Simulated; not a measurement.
Cell and atoms:

```
Ta N Co
1.0
     6.20149    0.00000    0.00000
    -3.10075    5.37065    0.00000
     0.00000    0.00000   25.32937
Ta N Co
12 12 1
Direct
  0.16667 0.33333 0.34592
  0.16667 0.83333 0.34592
  0.66667 0.33333 0.34592
  0.66667 0.83333 0.34592
  0.50000 0.50000 0.44587
  0.50000 0.00000 0.44587
  0.00000 0.50000 0.44587
  0.00000 0.00000 0.44587
  0.82343 0.67657 0.54645
  0.82343 0.14685 0.54645
  0.35315 0.67657 0.54645
  0.33333 0.16667 0.56020
  0.33333 0.16667 0.39590
  0.33333 0.66667 0.39590
  0.83333 0.16667 0.39590
  0.83333 0.66667 0.39590
  0.65587 0.32793 0.49590
  0.66667 0.83333 0.49250
  0.17207 0.32793 0.49590
  0.17207 0.84413 0.49590
  0.00000 0.50000 0.58369
  0.00170 0.00085 0.58968
  0.49915 0.49830 0.58968
  0.49915 0.00085 0.58968
  0.00000 0.50000 0.65408
```

Q: Work out the structure from the coordinates.

A: Chemical formula Ta12CoN12. Counting shared atoms by their share gives 12 Ta, 1 Co, 12 N, or 25 atoms. Numbers of contacts at bonding distance: Ta 12 to 18 (mean 14.5), Co 1 and N 3 to 6 (mean 5.1). Not all metal-metal contacts are counted.

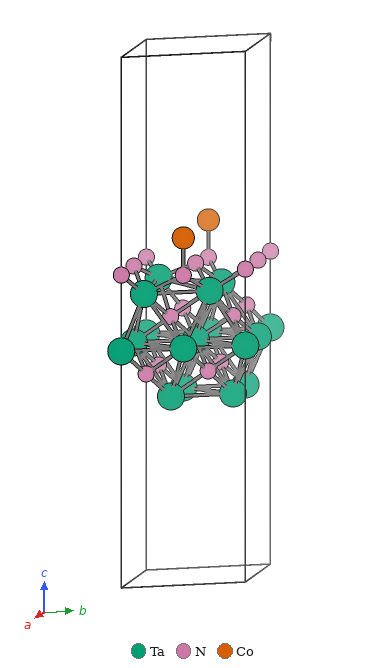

This ball-and-stick model is shown slightly off an axis. The edges of the simulation cell are marked.

The structure comes from a structure as deposited in the Crystallography Open Database, from which, or from its relaxed cell, a slab was cut and an adsorbate added. The atoms were relaxed in a fixed cell with the program, DFT PBE+D3(BJ), scalar-relativistic, plane waves, PAW, but for twelve held in place.

Some atoms were held in place while the others relaxed, and force components of up to 1.2 eV/Å remain on the held ones.

The PBE+D3(BJ) relaxation behind this (25 atoms in its input) needed 6.2 min on 4 threads of Intel Xeon Platinum 8488C (Sapphire Rapids), with a peak memory of 3.3 GiB. The command was `dft run input.yaml --threads 4 --pin off --max-ram 10240MiB --backend cpu --events-out ev --progress --plain --runs-dir out`. The host was shared, so the time is rough. The program was a development build.
